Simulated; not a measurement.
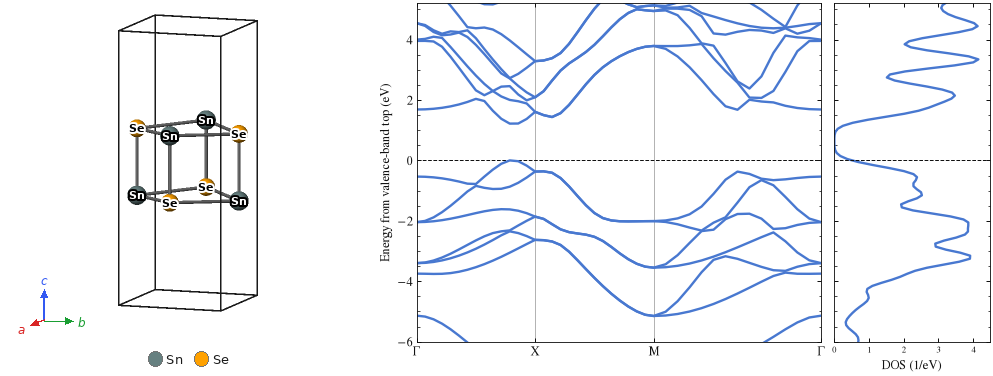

Band structure and density of states, beside the structure. Energies are counted from the top of the valence band. The DOS curve is built from the levels of the k mesh with Gaussians 0.55 eV wide, which also blur the band edges; ripples of that width can come from the mesh.

System: a single layer of SnSe, 4 atoms in the cell.

```xyz
4
Lattice="4.2853 0.0000 0.0000 0.0000 4.2853 0.0000 0.0000 0.0000 10.9907" Properties=species:S:1:pos:R:3 pbc="T T T"
Sn    0.0000    2.1427    6.8996
Sn    2.1427    0.0000    4.0911
Se    0.0000    2.1427    4.2200
Se    2.1427    0.0000    6.7707
```

r2SCAN, built-in PAW, no spin polarisation, no spin-orbit coupling, 6×6×3 k mesh, 500 eV cutoff.

### What does the band structure say about the gap?

The bands leave a gap. The gap along this path is 1.22 eV and direct: both edges lie between Γ and X.

### What are the direct gaps at M, Γ and X?

The direct gaps are 5.80 eV at M, 2.22 eV at Γ and 1.98 eV at X.

### How much do the top valence band and the lowest conduction band disperse along the path?

The top valence band spans 2.0 eV and the lowest conduction band 2.6 eV.

Spin-orbit coupling is left out, which matters for Sn and Se. The PAW data sets were made with another functional. LDA, GGA and most meta-GGA functionals understate gaps.

Time and hardware: a run of the r2SCAN band structure behind this (4 atoms in its input) took 63 s of wall time on one thread of Intel Xeon at 2.3 GHz, with a peak memory of 1.1 GiB. Launch command: `dft run input.yaml --threads 1 --pin off --max-ram 3584MiB --backend cpu --events-out ev --progress --plain --runs-dir out`. The host was shared, and the program was a development build.
